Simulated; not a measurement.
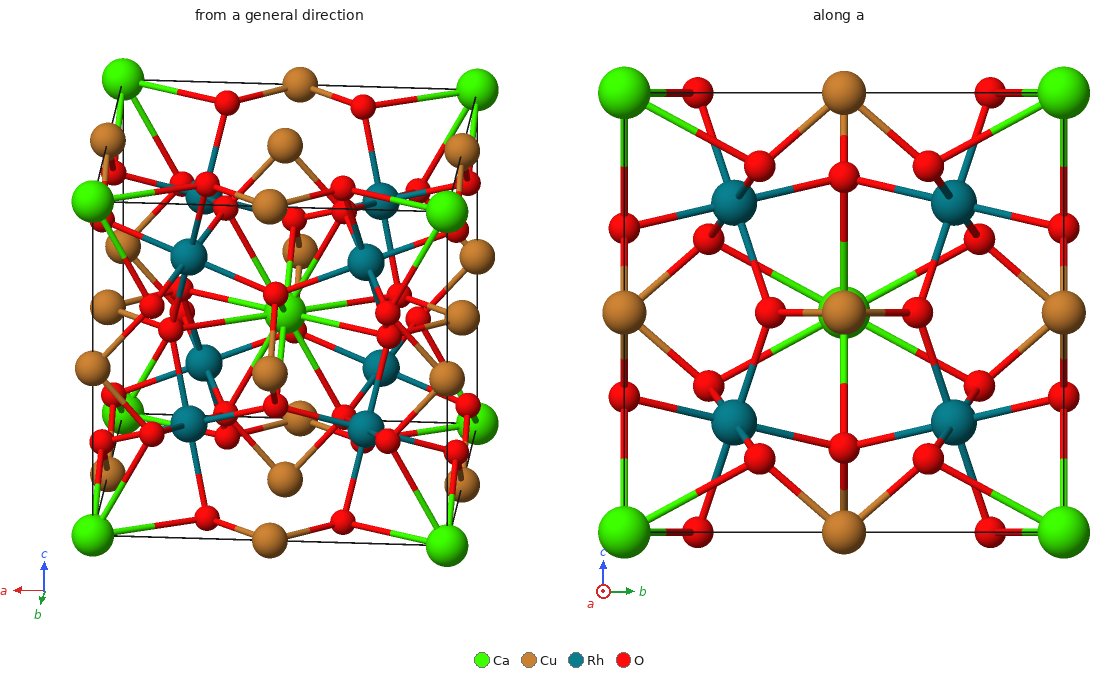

A ball-and-stick rendering, viewed from a general direction and along the a axis. The conventional unit cell is drawn as a box.

Lattice parameters: a = 7.39 Å, b = 7.39 Å, c = 7.39 Å, α = 90.00°, β = 90.00°, γ = 90.00°.

The composition is CaCu$_{3}$Rh$_{4}$O$_{12}$.

**What are the crystal system and the lattice centring?**

Body-centred cubic.

**To which atoms is each Ca bonded?**

Each Ca has twelve O at about 2.6 Å.

**Give the coordination environment of Rh.**

Each Rh has six O in an octahedral arrangement at about 2.0 Å.

**How far does the bonding extend?**

The bonds build a three-dimensional framework.

Starting structure: a measured structure from the Crystallography Open Database. The atoms were relaxed in a fixed cell with DFT, PBE, plane-wave PAW, scalar-relativistic.

At this level of theory the cell isn't at rest (compressed, at 7 GPa), so its distances can differ from those at equilibrium, the more so the softer the solid.

The run behind this (20 atoms in its input) took 2.1 min (wall time) on 2 threads of Arm Neoverse N1, with a peak memory of 0.95 GiB. Launch command: `dft run input.yaml --threads 2 --pin off --max-ram 5120MiB --backend cpu --events-out ev --progress --plain --runs-dir out`. The host was shared, and the program was a development build.
